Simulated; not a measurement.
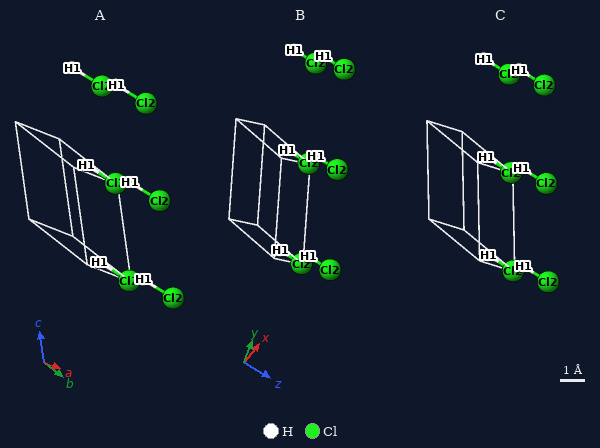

Energy scan for a crystal of HCl (Imm2), in which the ratio of the cell's length along z to its lengths across, counted as 1 for the reference, is changed at fixed volume (a c/a path), with the atoms kept at their fractional coordinates. x, y and z are the Cartesian axes of the input. The picture is a ball-and-stick view of the cell of the calculation, repeated 2 × 1 × 2 with one cell outlined, seen slightly off an axis.

Level of theory: DFT PBEsol, scalar-relativistic, plane waves, PAW. Set-up: plane-wave cutoff 420 eV; k-point mesh 8 × 8 × 8; occupations gaussian; smearing width 0.05 eV; no spin polarisation. Energies (free energies at the smearing named) are counted from the cell as listed in its source, which wasn't relaxed.

Rank the frames from lowest to highest energy.

Answer. Lowest first: C (the relative ratio 1.00, 0 meV/atom), A (the relative ratio 1.30, 252 meV/atom), B (the relative ratio 0.80, 391 meV/atom). Over the whole scan: the lowest computed point lies at the relative ratio 1.00 (0 meV/atom). At the ends of the scan the energy is 391 meV/atom (0.80) and 252 meV/atom (1.30). The distortion keeps the space group Imm2. At the relative ratio 1.30 the cell of the drawing goes a 4.183 → 4.174 Å, b 4.183 → 4.174 Å, c 4.183 → 4.174 Å, α 118.9° → 124.4°, β 93.2° → 101.8°, γ 117.4° → 103.4°.

Cost: 9 of the runs behind this (PBEsol single point; inputs of 2 atoms) took 5.8 to 10 s of wall time each (median 6.5 s), on one thread of Arm Neoverse N1. Launch command: `dft run input.yaml --threads 1 --pin off --max-ram 1228MiB --backend cpu --events-out ev --progress --plain --runs-dir out`. The hosts were shared with other jobs. The program was a development build.
